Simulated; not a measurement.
**Geometry relaxation, with input and output: Al₉Ga₉N₁₇ (part 3 of 3)**

Al₉Ga₉N₁₇ (defect cell, 35 atoms in the cell); DFT PBE, scalar-relativistic, plane waves, PAW, spin-polarised; cutoff 420 eV, 2×2×2 k-mesh, Gaussian smearing of 0.01 eV, collinear spins. The structure derives from a Materials Project entry. It belongs to a series of runs on one base structure; here: N vacancy (site c), charge +0, atoms relaxed at the host's cell.

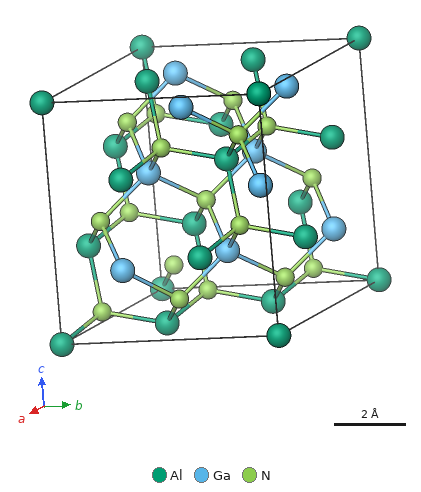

**Figure 1.** The geometry at step 3 of the log (ball-and-stick view of the cell of the calculation, seen slightly off an axis).

What the program printed, continued:
```
  k-point 1 ↓: bands = ["-7.1036", "-6.8147", "-6.6815", "-6.6436", "-6.4835", "-6.4835", "-6.4580", "-6.3971", "-6.3904", "-6.2368", "-6.1414", "-6.0251", "-5.9410", "-5.8228", "-5.7701", "-5.7111", "-5.7057", "-5.0841", "-5.0621", "-5.0612", "-5.0475", "-5.0448", "-5.0328", "-5.0235", "-5.0216", "-5.0120", "-5.0095", "-4.9939", "-4.9836", "-4.9731", "-4.9725", "-4.9626", "-4.9347", "-4.9303", "-4.9264", "-4.9132", "-4.9023", "-4.9021", "-4.8780", "-4.8710", "-4.8689", "-4.8543", "-4.8366", "-4.8266", "-4.7776", "-4.7566", "-4.6892", "-4.6872", "-4.6446", "-4.5388", "-4.4175", "-4.3760", "-4.3662", "-4.3366", "-4.0347", "-3.9554", "-3.9537", "-3.5612", "-3.5552", "-3.5476", "-3.4411", "-3.4260", "1.7788", "2.0609", "2.0757", "2.1674", "2.4203", "2.5689", "2.7013", "2.8658", "2.9034", "3.0465", "3.1065", "3.4692", "3.5690", "3.5826", "4.0362", "4.3211", "4.4748", "4.5052", "4.8119", "4.8986", "4.9277", "4.9810", "4.9951", "5.1190", "5.2028", "5.3253", "5.5173", "5.5740", "5.6176", "5.8427", "5.9929", "6.0350", "6.1352", "6.2849", "6.3033", "6.3259", "6.3333", "6.4225", "6.4795", "6.6015", "6.6760", "6.7368", "6.7900", "6.8432", "6.8582", "6.9083", "7.1234", "7.2186", "7.4952", "7.6114", "7.7130", "7.9792", "11.1465", "11.3868", "11.7518", "12.5205", "12.6777", "13.4379", "13.4763", "13.5199", "13.6357", "13.7408", "13.8390", "13.8432", "14.1571", "14.2497", "14.3307", "14.5025", "14.8208", "14.9006", "14.9024", "15.2624", "15.4301", "15.4956", "15.6498", "15.8233", "15.9441", "16.0493", "16.1428", "16.1576", "16.4350", "16.5669", "16.6914", "16.8133", "16.9454", "16.9861", "17.1431", "17.2641"]
--- Relaxed structure (4 steps of the walk, 4 accepted, 0 SCFs on fresh bases) ---
  F+E_penalty+E_count = -45439.99234655 eV   max|allowed force component| = 1.981e-2 eV/Å
  atoms:
    - { symbol: Al, position: [-0.0012066406913637038, 0.0002959858362398002, 0.00029598583623980024] }
    - { symbol: Al, position: [0.33353437834062766, 0.6668677116739613, 0.0006259188781938541] }
    - { symbol: Al, position: [0.0015223092368160107, 0.33485564257014955, 0.6688446505600486] }
    - { symbol: Al, position: [0.6669626525029062, 0.33212669264196987, 0.00029598583623985375] }
    - { symbol: Al, position: [0.33353437834062766, 0.000625918878193743, 0.6668677116739612] }
    - { symbol: Al, position: [0.0015223092368160662, 0.6688446505600487, 0.33485564257014944] }
    - { symbol: Al, position: [0.6672925855448605, 0.6668677116739614, 0.6668677116739612] }
    - { symbol: Al, position: [0.33551131722671507, 0.33485564257014955, 0.33485564257014944] }
    - { symbol: Al, position: [0.6669626525029063, 0.00029598583623990926, 0.33212669264196976] }
    - { symbol: Ga, position: [0.9508192558754256, 0.28415258920875897, 0.28415258920875897] }
    - { symbol: Ga, position: [0.2776537304577805, 0.9465803181479321, 0.27726132934396464] }
    - { symbol: Ga, position: [0.9439279960106314, 0.6109870637911141, 0.9465803181479319] }
    - { symbol: Ga, position: [0.6132469848145985, 0.610987063791114, 0.27726132934396464] }
    - { symbol: Ga, position: [0.27765373045778047, 0.27726132934396475, 0.946580318147932] }
    - { symbol: Ga, position: [0.9439279960106315, 0.9465803181479322, 0.6109870637911139] }
    - { symbol: Ga, position: [0.611114825392376, 0.9444481587257094, 0.9444481587257093] }
    - { symbol: Ga, position: [0.2778796822326579, 0.6112130155659915, 0.6112130155659914] }
    - { symbol: Ga, position: [0.6132469848145986, 0.27726132934396464, 0.6109870637911139] }
    - { symbol: N, position: [0.40578004643652477, 0.07496337134358708, 0.40681759647249827] }
    - { symbol: N, position: [0.07348426313916478, 0.7391133797698584, 0.0749633713435871] }
    - { symbol: N, position: [0.7416300380102536, 0.7391133797698586, 0.4068175964724983] }
    - { symbol: N, position: [0.4057800464365247, 0.40681759647249827, 0.07496337134358702] }
    - { symbol: N, position: [0.07348426313916484, 0.0749633713435871, 0.7391133797698584] }
    - { symbol: N, position: [0.739434382357216, 0.07276771569054966, 0.0727677156905496] }
    - { symbol: N, position: [0.40702676702660756, 0.740360100359941, 0.7403601003599409] }
    - { symbol: N, position: [0.7416300380102536, 0.4068175964724984, 0.7391133797698584] }
    - { symbol: N, position: [0.12316300961698229, 0.12236379390438196, 0.12236379390438194] }
    - { symbol: N, position: [0.4570440339920292, 0.7903773673253627, 0.1243747161362802] }
    - { symbol: N, position: [0.12436347271993275, 0.45769680605326624, 0.7918060359065007] }
    - { symbol: N, position: [0.7890304605710485, 0.4564963429503159, 0.12236379390438185] }
    - { symbol: N, position: [0.4570440339920292, 0.12437471613628043, 0.7903773673253627] }
    - { symbol: N, position: [0.12436347271993275, 0.7918060359065007, 0.45769680605326624] }
    - { symbol: N, position: [0.7910413828029469, 0.7903773673253627, 0.7903773673253625] }
    - { symbol: N, position: [0.4584727025731673, 0.45769680605326624, 0.4576968060532662] }
    - { symbol: N, position: [0.7890304605710483, 0.12236379390438196, 0.4564963429503158] }
--- Löwdin populations: 35 sites ---
  site symbol       q [e]    m [muB]
     0     Al      1.9074     0.0090
     1     Al      1.9018     0.0039
     2     Al      2.0972     0.0639
     3     Al      1.9074     0.0090
     4     Al      1.9018     0.0039
     5     Al      2.0972     0.0639
     6     Al      1.9018     0.0039
     7     Al      2.0972     0.0639
     8     Al      1.9074     0.0090
     9     Ga     12.5880     0.1158
    10     Ga     12.2556     0.0046
    11     Ga     12.2556     0.0046
    12     Ga     12.2556     0.0046
    13     Ga     12.2556     0.0046
    14     Ga     12.2556     0.0046
    15     Ga     12.2558    -0.0003
    16     Ga     12.2660     0.0052
    17     Ga     12.2556     0.0046
    18      N      5.9324     0.0010
    19      N      5.9324     0.0010
    20      N      5.9324     0.0010
    21      N      5.9324     0.0010
    22      N      5.9324     0.0010
    23      N      5.9464    -0.0004
    24      N      5.9425     0.0014
    25      N      5.9324     0.0010
    26      N      5.8012     0.0178
    27      N      5.8096     0.0010
    28      N      5.8130     0.0129
    29      N      5.8012     0.0178
    30      N      5.8096     0.0010
    31      N      5.8130     0.0129
    32      N      5.8096     0.0010
    33      N      5.8130     0.0129
    34      N      5.8012     0.0178
  spilling = 0.003853 (of n_electrons = 229.000000)
```

File populations.tsv:
```
# site	symbol	l	j	q_up	q_dn
# orbitals = lowdin
# n_electrons = 229.000000
# spilling = 0.003853
0	Al	0_3S	-	0.296570	0.292300
0	Al	1_3P	-	0.661668	0.656905
1	Al	0_3S	-	0.289927	0.289897
1	Al	1_3P	-	0.662934	0.659033
2	Al	0_3S	-	0.331484	0.315401
2	Al	1_3P	-	0.749040	0.701246
3	Al	0_3S	-	0.296570	0.292300
3	Al	1_3P	-	0.661668	0.656905
4	Al	0_3S	-	0.289927	0.289897
4	Al	1_3P	-	0.662934	0.659033
5	Al	0_3S	-	0.331484	0.315401
5	Al	1_3P	-	0.749040	0.701246
6	Al	0_3S	-	0.289927	0.289897
6	Al	1_3P	-	0.662934	0.659033
7	Al	0_3S	-	0.331484	0.315401
7	Al	1_3P	-	0.749040	0.701246
8	Al	0_3S	-	0.296570	0.292300
8	Al	1_3P	-	0.661668	0.656905
9	Ga	0_4S	-	0.542984	0.478584
9	Ga	1_4P	-	0.819070	0.767396
9	Ga	2_3D	-	4.989852	4.990114
10	Ga	0_4S	-	0.411963	0.412043
10	Ga	1_4P	-	0.728614	0.723981
10	Ga	2_3D	-	4.989523	4.989489
11	Ga	0_4S	-	0.411963	0.412043
11	Ga	1_4P	-	0.728614	0.723981
11	Ga	2_3D	-	4.989523	4.989489
12	Ga	0_4S	-	0.411963	0.412043
12	Ga	1_4P	-	0.728614	0.723981
12	Ga	2_3D	-	4.989523	4.989489
13	Ga	0_4S	-	0.411963	0.412043
13	Ga	1_4P	-	0.728614	0.723981
13	Ga	2_3D	-	4.989523	4.989489
14	Ga	0_4S	-	0.411963	0.412043
14	Ga	1_4P	-	0.728614	0.723981
14	Ga	2_3D	-	4.989523	4.989489
15	Ga	0_4S	-	0.413193	0.413806
15	Ga	1_4P	-	0.724948	0.724710
15	Ga	2_3D	-	4.989567	4.989527
16	Ga	0_4S	-	0.411099	0.410682
16	Ga	1_4P	-	0.734708	0.730094
16	Ga	2_3D	-	4.989797	4.989666
17	Ga	0_4S	-	0.411963	0.412043
17	Ga	1_4P	-	0.728614	0.723981
17	Ga	2_3D	-	4.989523	4.989489
18	N	0_2S	-	0.711678	0.709466
18	N	1_2P	-	2.255022	2.256254
19	N	0_2S	-	0.711678	0.709466
19	N	1_2P	-	2.255022	2.256254
20	N	0_2S	-	0.711678	0.709466
20	N	1_2P	-	2.255022	2.256254
21	N	0_2S	-	0.711678	0.709466
21	N	1_2P	-	2.255022	2.256254
22	N	0_2S	-	0.711678	0.709466
22	N	1_2P	-	2.255022	2.256254
23	N	0_2S	-	0.706650	0.706796
23	N	1_2P	-	2.266349	2.266633
24	N	0_2S	-	0.708677	0.708229
24	N	1_2P	-	2.263251	2.262328
25	N	0_2S	-	0.711678	0.709466
25	N	1_2P	-	2.255022	2.256254
26	N	0_2S	-	0.716615	0.710880
26	N	1_2P	-	2.192899	2.180813
27	N	0_2S	-	0.705478	0.705565
27	N	1_2P	-	2.199843	2.198754
28	N	0_2S	-	0.716359	0.711256
28	N	1_2P	-	2.196592	2.188775
29	N	0_2S	-	0.716615	0.710880
29	N	1_2P	-	2.192899	2.180813
30	N	0_2S	-	0.705478	0.705565
30	N	1_2P	-	2.199843	2.198754
31	N	0_2S	-	0.716359	0.711256
31	N	1_2P	-	2.196592	2.188775
32	N	0_2S	-	0.705478	0.705565
32	N	1_2P	-	2.199843	2.198754
33	N	0_2S	-	0.716359	0.711256
33	N	1_2P	-	2.196592	2.188775
34	N	0_2S	-	0.716615	0.710880
34	N	1_2P	-	2.192899	2.180813
```

Trajectory as extended XYZ (Å, eV, eV/Å), 4 frames, from step=1 to step=4:
```
35
Lattice="0.0000 5.4944 -5.1428 4.7583 -2.7472 -5.1428 -4.7583 -2.7472 -5.1428" Properties=species:S:1:pos:R:3:forces:R:3 step=1 energy=-45439.93707
Al    0.0000    0.0000   -0.0036    0.0000  -0.1036  -0.0842
Al    3.1722    0.0000   -5.1464   -0.0254  -0.0146  -0.1039
Al   -1.5861   -2.7472   -5.1464    0.0396   0.0229  -0.1327
Al    1.5861    2.7472   -5.1464   -0.0897   0.0518  -0.0842
Al   -3.1722    0.0000   -5.1464    0.0254  -0.0146  -0.1039
Al    1.5861   -2.7472   -5.1464   -0.0396   0.0229  -0.1327
Al    0.0000    0.0000  -10.2892    0.0000   0.0293  -0.1039
Al    0.0000    0.0000   -5.1464    0.0000  -0.0457  -0.1327
Al   -1.5861    2.7472   -5.1464    0.0897   0.0518  -0.0842
Ga    0.0000    3.6630   -7.7282    0.0000   0.0000  -0.7054
Ga    3.1722   -1.8315   -7.7282    0.0841  -0.0458   0.0681
Ga   -1.5861    0.9157  -12.8710   -0.0818  -0.0499   0.0681
Ga    1.5861    0.9157   -7.7282    0.0023   0.0958   0.0681
Ga   -3.1722   -1.8315   -7.7282   -0.0841  -0.0458   0.0681
Ga    1.5861    0.9157  -12.8710    0.0818  -0.0499   0.0681
Ga    0.0000   -1.8315  -12.8710    0.0000   0.0000   0.0389
Ga    0.0000   -1.8315   -7.7282    0.0000   0.0000   0.2147
Ga   -1.5861    0.9157   -7.7282   -0.0023   0.0958   0.0681
N    -1.5861    0.9157   -4.5685    0.0150  -0.0977   0.0510
N     3.1722   -1.8315   -4.5685   -0.0921   0.0359   0.0510
N     1.5861    0.9157   -9.7113   -0.0771   0.0618   0.0510
N     1.5861    0.9157   -4.5685   -0.0150  -0.0977   0.0510
N    -3.1722   -1.8315   -4.5685    0.0921   0.0359   0.0510
N     0.0000    3.6630   -4.5685    0.0000   0.0000   0.0245
N     0.0000   -1.8315   -9.7113    0.0000   0.0000   0.0199
N    -1.5861    0.9157   -9.7113    0.0771   0.0618   0.0510
N     0.0000    0.0000   -1.9122    0.0000   0.2888   0.2264
N     3.1722    0.0000   -7.0550    0.0006   0.0004  -0.0175
N    -1.5861   -2.7472   -7.0550    0.0213   0.0123   0.0096
N     1.5861    2.7472   -7.0550    0.2501  -0.1444   0.2264
N    -3.1722    0.0000   -7.0550   -0.0006   0.0004  -0.0175
N     1.5861   -2.7472   -7.0550   -0.0213   0.0123   0.0096
N     0.0000    0.0000  -12.1978    0.0000  -0.0007  -0.0175
N     0.0000    0.0000   -7.0550    0.0000  -0.0246   0.0096
N    -1.5861    2.7472   -7.0550   -0.2501  -0.1444   0.2264
35
Lattice="0.0000 5.4944 -5.1428 4.7583 -2.7472 -5.1428 -4.7583 -2.7472 -5.1428" Properties=species:S:1:pos:R:3:forces:R:3 step=2 energy=-45439.97113
Al    0.0000   -0.0020    0.0003    0.0000  -0.1344  -0.0984
Al    3.1712   -0.0006   -5.1482    0.0002   0.0001  -0.0343
Al   -1.5822   -2.7450   -5.1525   -0.0533  -0.0308  -0.1110
Al    1.5843    2.7482   -5.1424   -0.1164   0.0672  -0.0984
Al   -3.1712   -0.0006   -5.1482   -0.0002   0.0001  -0.0343
Al    1.5822   -2.7450   -5.1525    0.0533  -0.0308  -0.1110
Al    0.0000    0.0012  -10.2910    0.0000  -0.0003  -0.0343
Al    0.0000   -0.0045   -5.1525    0.0000   0.0615  -0.1110
Al   -1.5843    2.7482   -5.1424    0.1164   0.0672  -0.0984
Ga    0.0000    3.6630   -7.7789    0.0000   0.0000  -0.3177
Ga    3.1777   -1.8344   -7.7245    0.0557  -0.0299   0.0356
Ga   -1.5914    0.9125  -12.8673   -0.0537  -0.0333   0.0356
Ga    1.5863    0.9219   -7.7245    0.0020   0.0632   0.0356
Ga   -3.1777   -1.8344   -7.7245   -0.0557  -0.0299   0.0356
Ga    1.5914    0.9125  -12.8673    0.0537  -0.0333   0.0356
Ga    0.0000   -1.8315  -12.8654    0.0000   0.0000  -0.0091
Ga    0.0000   -1.8315   -7.7210    0.0000   0.0000   0.0967
Ga   -1.5863    0.9219   -7.7245   -0.0020   0.0632   0.0356
N    -1.5835    0.9119   -4.5660    0.0125  -0.0869   0.0198
N     3.1676   -1.8319   -4.5660   -0.0815   0.0327   0.0198
N     1.5841    0.9199   -9.7088   -0.0690   0.0543   0.0198
N     1.5835    0.9119   -4.5660   -0.0125  -0.0869   0.0198
N    -3.1676   -1.8319   -4.5660    0.0815   0.0327   0.0198
N     0.0000    3.6630   -4.5616    0.0000   0.0000   0.0462
N     0.0000   -1.8315   -9.7078    0.0000   0.0000  -0.0263
N    -1.5841    0.9199   -9.7088    0.0690   0.0543   0.0198
N     0.0000   -0.0062   -1.9073    0.0000   0.2620   0.1576
N     3.1710   -0.0007   -7.0560    0.0007   0.0004   0.0102
N    -1.5880   -2.7483   -7.0582    0.0292   0.0169   0.0353
N     1.5807    2.7503   -7.0500    0.2269  -0.1310   0.1576
N    -3.1710   -0.0007   -7.0560   -0.0007   0.0004   0.0102
N     1.5880   -2.7483   -7.0582   -0.0292   0.0169   0.0353
N     0.0000    0.0014  -12.1988    0.0000  -0.0008   0.0102
N     0.0000    0.0022   -7.0582    0.0000  -0.0337   0.0353
N    -1.5807    2.7503   -7.0500   -0.2269  -0.1310   0.1576
35
Lattice="0.0000 5.4944 -5.1428 4.7583 -2.7472 -5.1428 -4.7583 -2.7472 -5.1428" Properties=species:S:1:pos:R:3:forces:R:3 step=3 energy=-45439.99075
Al    0.0000   -0.0085    0.0045    0.0000  -0.0138  -0.0706
Al    3.1707   -0.0008   -5.1485    0.0138   0.0080   0.0245
Al   -1.5897   -2.7493   -5.1677   -0.0251  -0.0145  -0.0108
Al    1.5788    2.7515   -5.1383   -0.0119   0.0069  -0.0706
Al   -3.1707   -0.0008   -5.1485   -0.0138   0.0080   0.0245
Al    1.5897   -2.7493   -5.1677    0.0251  -0.0145  -0.0108
Al    0.0000    0.0017  -10.2913    0.0000  -0.0159   0.0245
Al    0.0000    0.0041   -5.1677    0.0000   0.0290  -0.0108
Al   -1.5788    2.7515   -5.1383    0.0119   0.0069  -0.0706
Ga    0.0000    3.6630   -7.8193    0.0000   0.0000   0.0431
Ga    3.1843   -1.8352   -7.7208    0.0008  -0.0115  -0.0235
Ga   -1.5953    0.9071  -12.8636   -0.0104   0.0051  -0.0235
Ga    1.5890    0.9280   -7.7208   -0.0096   0.0064  -0.0235
Ga   -3.1843   -1.8352   -7.7208   -0.0008  -0.0115  -0.0235
Ga    1.5953    0.9071  -12.8636    0.0104   0.0051  -0.0235
Ga    0.0000   -1.8315  -12.8587    0.0000   0.0000   0.0283
Ga    0.0000   -1.8315   -7.7152    0.0000   0.0000  -0.0075
Ga   -1.5890    0.9280   -7.7208    0.0096   0.0064  -0.0235
N    -1.5812    0.9084   -4.5639    0.0302  -0.0348  -0.0002
N     3.1634   -1.8320   -4.5639   -0.0452  -0.0088  -0.0002
N     1.5822    0.9236   -9.7067   -0.0150   0.0436  -0.0002
N     1.5812    0.9084   -4.5639   -0.0302  -0.0348  -0.0002
N    -3.1634   -1.8320   -4.5639    0.0452  -0.0088  -0.0002
N     0.0000    3.6630   -4.5493    0.0000   0.0000  -0.0256
N     0.0000   -1.8315   -9.7067    0.0000   0.0000  -0.0250
N    -1.5822    0.9236   -9.7067    0.0150   0.0436  -0.0002
N     0.0000    0.0023   -1.8966    0.0000   0.0129   0.0672
N     3.1704   -0.0011   -7.0545   -0.0061  -0.0035   0.0001
N    -1.5902   -2.7496   -7.0657    0.0090   0.0052   0.0326
N     1.5881    2.7461   -7.0394    0.0112  -0.0065   0.0672
N    -3.1704   -0.0011   -7.0545    0.0061  -0.0035   0.0001
N     1.5902   -2.7496   -7.0657   -0.0090   0.0052   0.0326
N     0.0000    0.0021  -12.1973    0.0000   0.0071   0.0001
N     0.0000    0.0048   -7.0657    0.0000  -0.0104   0.0326
N    -1.5881    2.7461   -7.0394   -0.0112  -0.0065   0.0672
35
Lattice="0.0000 5.4944 -5.1428 4.7583 -2.7472 -5.1428 -4.7583 -2.7472 -5.1428" Properties=species:S:1:pos:R:3:forces:R:3 step=4 energy=-45439.99235
Al    0.0000   -0.0083    0.0032    0.0000  -0.0077  -0.0021
Al    3.1702   -0.0012   -5.1481    0.0032   0.0019   0.0000
Al   -1.5892   -2.7490   -5.1696   -0.0015  -0.0009  -0.0007
Al    1.5790    2.7514   -5.1396   -0.0066   0.0038  -0.0021
Al   -3.1702   -0.0012   -5.1481   -0.0032   0.0019   0.0000
Al    1.5892   -2.7490   -5.1696    0.0015  -0.0009  -0.0007
Al    0.0000    0.0023  -10.2908    0.0000  -0.0037   0.0000
Al    0.0000    0.0036   -5.1696    0.0000   0.0018  -0.0007
Al   -1.5790    2.7514   -5.1396    0.0066   0.0038  -0.0021
Ga    0.0000    3.6630   -7.8125    0.0000   0.0000   0.0198
Ga    3.1848   -1.8366   -7.7219   -0.0044   0.0078  -0.0108
Ga   -1.5969    0.9074  -12.8646    0.0089  -0.0001  -0.0108
Ga    1.5880    0.9292   -7.7219    0.0045  -0.0077  -0.0108
Ga   -3.1848   -1.8366   -7.7219    0.0044   0.0078  -0.0108
Ga    1.5969    0.9074  -12.8646   -0.0089  -0.0001  -0.0108
Ga    0.0000   -1.8315  -12.8570    0.0000   0.0000   0.0004
Ga    0.0000   -1.8315   -7.7157    0.0000   0.0000  -0.0014
Ga   -1.5880    0.9292   -7.7219   -0.0045  -0.0077  -0.0108
N    -1.5791    0.9060   -4.5645   -0.0001  -0.0041   0.0115
N     3.1602   -1.8327   -4.5645   -0.0035   0.0021   0.0115
N     1.5812    0.9267   -9.7073   -0.0036   0.0020   0.0115
N     1.5791    0.9060   -4.5645    0.0001  -0.0041   0.0115
N    -3.1602   -1.8327   -4.5645    0.0035   0.0021   0.0115
N     0.0000    3.6630   -4.5512    0.0000   0.0000   0.0106
N     0.0000   -1.8315   -9.7083    0.0000   0.0000  -0.0048
N    -1.5812    0.9267   -9.7073    0.0036   0.0020   0.0115
N     0.0000    0.0044   -1.8920    0.0000   0.0025   0.0072
N     3.1691   -0.0018   -7.0548    0.0031   0.0018  -0.0049
N    -1.5898   -2.7494   -7.0655   -0.0039  -0.0022  -0.0089
N     1.5899    2.7450   -7.0348    0.0021  -0.0012   0.0072
N    -3.1691   -0.0018   -7.0548   -0.0031   0.0018  -0.0049
N     1.5898   -2.7494   -7.0655    0.0039  -0.0022  -0.0089
N     0.0000    0.0036  -12.1976    0.0000  -0.0036  -0.0049
N     0.0000    0.0043   -7.0655    0.0000   0.0045  -0.0089
N    -1.5899    2.7450   -7.0348   -0.0021  -0.0012   0.0072
```

Key numbers:

| quantity | value |
| --- | --- |
| outcome | converged |
| electrons treated | 229 |
| free energy | −45439.9923 eV |
| Fermi energy | 10.940 eV |
| gap on the k-point mesh | none (metallic) |
| net moment of the cell | 0.50 μB |
| integrated absolute moment | 0.54 μB |
| final volume | 403.36 Å³ |
| largest force (length of the vector) at the end | 0.020 eV/Å |
| hardware | 4 threads of Arm Neoverse V2, 24 GiB of memory available, shared host |
| wall time | 65 s (CPU time 4.2 min) |
| peak memory | 1.4 GiB |
